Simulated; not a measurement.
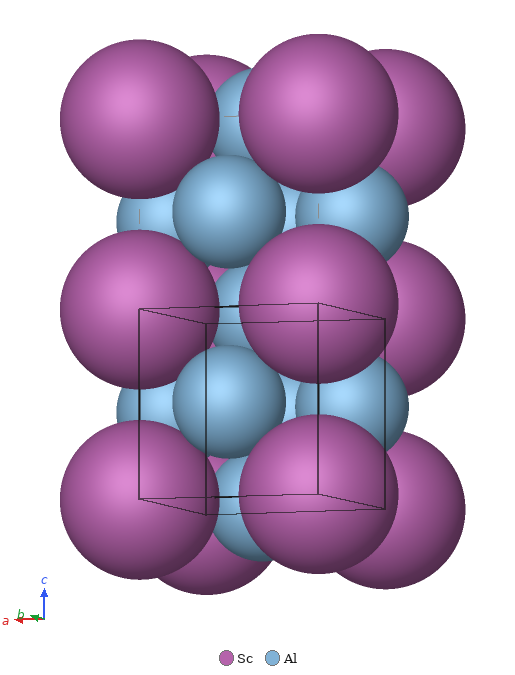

Space-filling drawing of the structure, looking from a general direction. The picture spans 1×1×2 cells, one conventional unit cell being drawn with solid lines. Cell: a = 4.064 Å, b = 4.064 Å, c = 4.064 Å, α = 90.00°, β = 90.00°, γ = 90.00°.

It has the composition ScAl₃. Its lattice is primitive cubic, its space group Pm-3m (No. 221). This arrangement goes by the name Cu₃Au (L1₂) type. Cell content: 1 Sc, 3 Al, that is 1 formula unit. The Sc atoms are each bonded to twelve Al in a cuboctahedral arrangement at about 2.9 Å. Al sits among eight Al and four Sc in a cuboctahedral arrangement (about 2.9 Å to Al, 2.9 Å to Sc).

The structure comes from a structure listed in the Materials Project. The cell was then strained or its atoms displaced on purpose. A calculation with the program used it as input.

Timing: a run of the PBE single point behind this (4 atoms in its input) took 1.6 s (wall time) on one thread of Intel Xeon 6975P-C (Granite Rapids), with a peak memory of 0.38 GiB. The host was shared, and the program was a development build.
